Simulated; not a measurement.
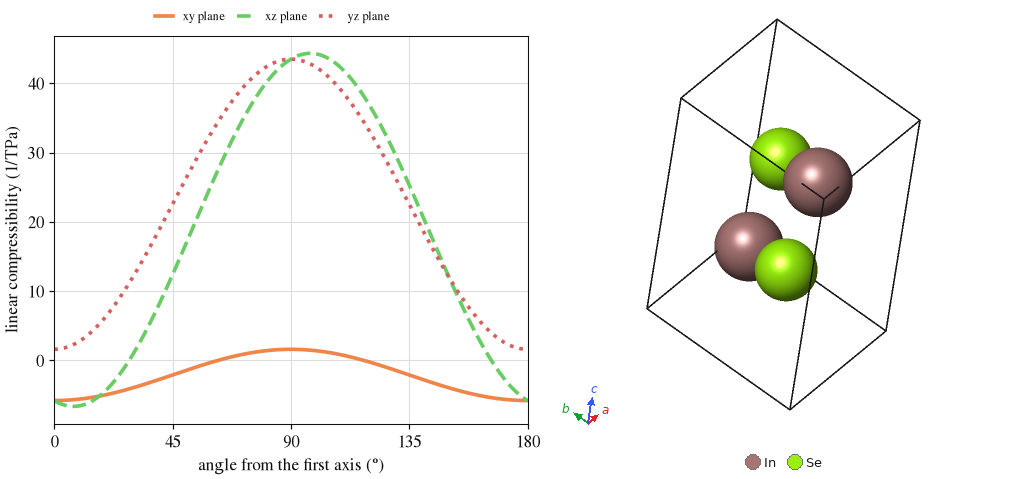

Linear compressibility under hydrostatic pressure as a function of direction in the xy, xz and yz planes for InSe, space group C2/m (No. 12). The cell is drawn beside the plot.

The linear compressibility is −5.79, 1.61 and 43.5 1/TPa along x, y and z; it is negative along some direction, which lengthens under pressure. Over all directions E runs from 11.8 to 88.8 GPa, a ratio of 7.5, a strong anisotropy. E is 70.3 GPa along x, 55.1 GPa along y and 12.7 GPa along z, and 49.1 GPa along the body diagonal x + y + z. The Hill averages are K = 36.7 GPa and G = 19.3 GPa, Poisson's ratio 0.28; K/G = 1.90.

Calculation: elastic stress-strain coefficients at zero temperature from small strains of the given cell, Voigt order xx yy zz yz xz xy, Cartesian axes of the cell vectors; plane waves with PAW datasets, Γ-centred k mesh. Level: LDA, no spin polarisation.

wave cutoff 420 eV; k mesh 10×10×8; occupations fixed; ions relaxed; strain amplitude 0.002.

Starting cell:
```
CELL_PARAMETERS angstrom
5.84105 -2.04154 0.02148
5.84105 2.04154 0.02148
-1.57642 0.00000 4.13157
ATOMIC_POSITIONS crystal
In 0.88485 0.88485 0.01881
In 0.11515 0.11515 0.98119
Se 0.65254 0.65254 0.63272
Se 0.34746 0.34746 0.36728
```

Caveats: a crossing between the sampled k points may be missed.
